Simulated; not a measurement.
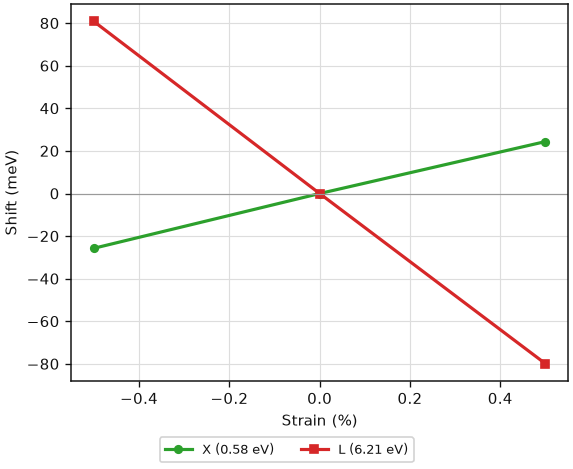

Shifts of the lowest conduction level at the points named, against the centre of the valence top at Γ (unstrained energies in the legend). The lowest empty level at Γ is degenerate or close to the next one, and isn't followed.

System: rocksalt YN, space group Fm-3m (No. 225), 2 atoms in the primitive cell, in a cell relaxed beforehand; cubic a = 4.896 Å. Here all lengths are changed by ±0.5 %, and the atoms are carried along without relaxing. Level of theory: r2SCAN, built-in PAW set, no spin polarisation, no spin-orbit coupling, 8×8×8 k mesh, 500 eV cutoff.

> How fast does each conduction level move?

For each 1 % of strain: +50 meV at X and −161 meV at L. Over dlnV = 3 % that gives deformation potentials of +1.7 eV at X and −5.4 eV at L, against the valence top.

The PAW data sets were made with another functional. LDA, GGA and most meta-GGA functionals understate gaps.

Timing: 3 timed runs behind this (inputs of 2 atoms) needed 2.8 to 2.9 s of wall time each, on one thread of Arm Neoverse V2. The hosts were shared, so the times are rough. The program was a development build.
